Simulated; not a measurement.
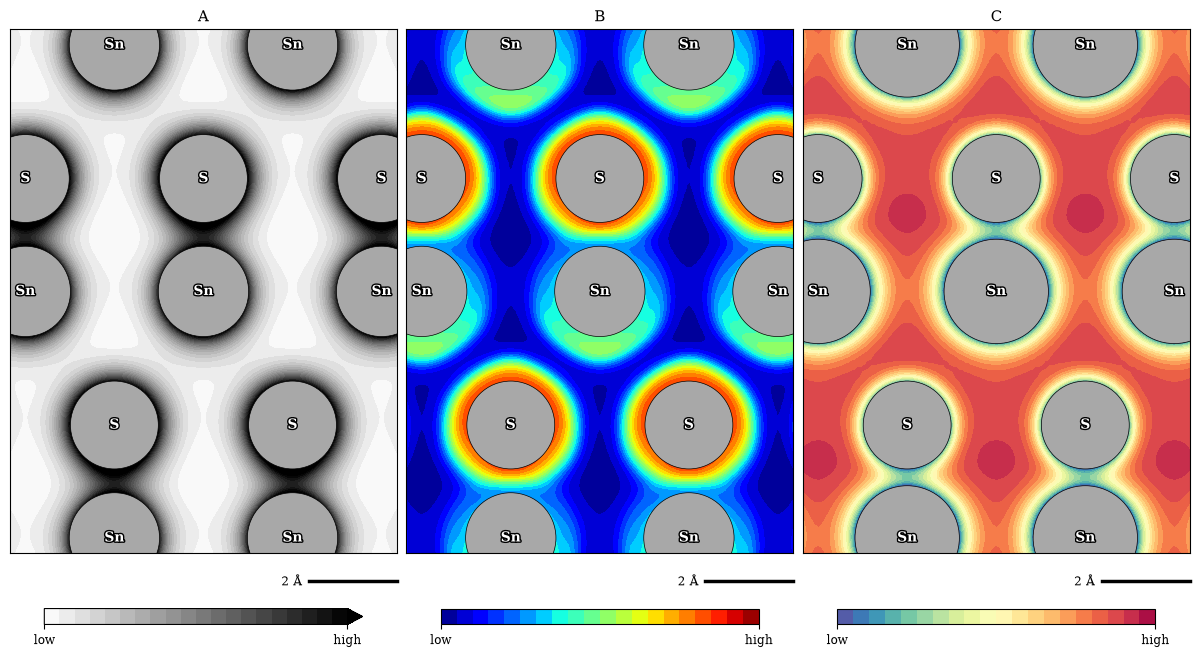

SnS: 3 fields on the (001) plane of the conventional cell, with unlabelled colour scales. Grey discs cover the atomic cores.

Space group Cmcm; changed on purpose from its base cell (strain -0.025 along x and y, +0.050 along z, atoms carried along); not relaxed (largest force 0.4 eV/Å); computed pressure about −5 GPa in this cell.

Method: DFT LDA, scalar-relativistic, plane waves, PAW.

### The panels show electron localisation function, electrostatic potential energy of an electron and valence pseudo-density in some order. Assign them.

Panel A: valence pseudo-density. Panel B: electron localisation function. Panel C: electrostatic potential energy of an electron (low next to the atoms, rising into the space between them). From the grid: Sn–S (2.56 Å): the density is about 0.44 e/Å³ at the midpoint; the ELF peaks at about 0.85 in the valence shell of S, 0.8 Å from its nucleus, and is about 0.50 at the midpoint.

The LDA single point behind this (4 atoms in its input) took 22 s of wall time on one thread of Intel Xeon at 2.7 GHz, with a peak memory of 0.48 GiB. The host was shared with other jobs. The program was a development build.
